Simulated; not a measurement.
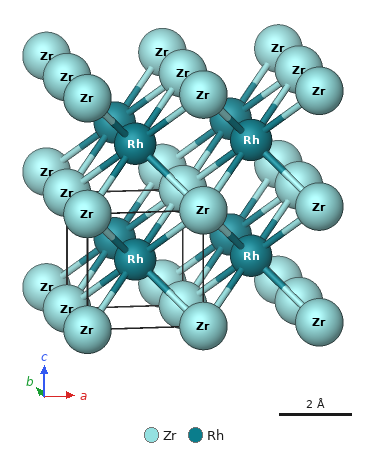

Solid ZrRh (a generated structure, set up in Pm-3m), before the relaxation. A ball-and-stick model of the cell of the calculation, repeated 2 × 2 × 2 with one cell outlined, seen slightly off an axis.

Case: Hf → Zr on all its sites, cell and atoms relaxed.

Computed with DFT PBE, scalar-relativistic, plane waves, PAW.

The input:
```yaml
crystal:
  lattice:
    - [3.273983102, 0.0, 0.0]
    - [0.0, 3.273983102, 0.0]
    - [0.0, 0.0, 3.273983102]
  atoms:
    - { symbol: Zr, position: [0.0, 0.0, 0.0] }
    - { symbol: Rh, position: [0.5, 0.5, 0.5] }
basis:
  ecutwfc: 420
kpoints:
  mp_grid: { grid: [12, 12, 12] }
hamiltonian:
  xc: pbe
scf:
  occupations: { method: gaussian, width: 0.1 }
output:
  forces: true
  stress: true
  eigenvalues: true
relax:
  adjacent_minimum: "off"
  f_tol: 0.01
  max_steps: 60
  cell: { stress_tol: 0.1 }
```

Question: Predict the outcome.

Answer: After 2 accepted moves (4 points after the start) the energy has fallen by 3.0 meV per atom. All forces vanish by symmetry, so only the cell relaxes. Pressure: 3.10 GPa at the start and 0.00 GPa at the end. The line search rejected the trial step at point 1 of the run. The SCF was repeated once at an unchanged geometry on a basis and grid sized afresh for the cell, which shifted the energy by 0.1 meV per atom at most. No atom moves by more than 0.005 Å relative to the cell. The drawn cell changes as follows: a = b = c 3.274 → 3.294 Å (+0.6 %); the volume changes by +1.8 %. Some distances before and after: Zr1–Zr1 3.274 → 3.294 Å, Zr1–Rh2 2.835 → 2.852 Å. The space group stays Pm-3m (No. 221).

History of the run:

```
step  E − E(0), meV/atom  pressure, GPa  volume, Å³/atom                      note
   0                0.00           3.10           17.547                          
   1               12.60          -6.25           18.621                  rejected
   2               -2.91          -0.21           17.889                          
   3               -2.93           0.00           17.867                          
   4               -3.05           0.00           17.867  same geometry, new basis
```

Time and hardware: the PBE cell relaxation behind this (2 atoms in its input) took 18 s of wall time on one thread (processor not recorded). The program was a development build.
